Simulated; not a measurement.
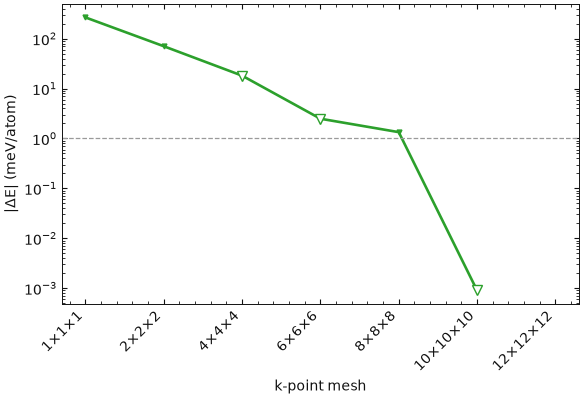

Scan of the k-point mesh.
System: ScAl$_{2}$ (Fd-3m, 6 atoms in the cell).
Method: DFT PBEsol, scalar-relativistic, plane waves, PAW; cutoff 420 eV, Gaussian smearing of 0.1 eV.
ΔE is the free energy less its value at the densest setting, 12×12×12.
Dashed lines or grey bands mark the tolerance: 1 meV/atom.
On logarithmic panels, open markers lie below the reference value and filled ones above.

From which setting is the free energy converged to 1 meV/atom?

The free energy is within 1 meV/atom of the densest setting's value from 10×10×10 on. It is off by 270 meV/atom at 1×1×1, 18 meV/atom at 4×4×4 and 1.3 meV/atom at 8×8×8. The system is metallic at this level, and the Fermi surface makes the k-point sum converge slowly and unevenly.

Cost: 7 timed runs behind this (PBEsol single point) took 1.8 to 30 s of wall time each (median 6.3 s), on one thread of Intel Xeon Platinum 8259CL (Skylake/Cascade Lake) or Intel Xeon at 2.5 GHz (Skylake/Cascade Lake). Shared hosts; development build.
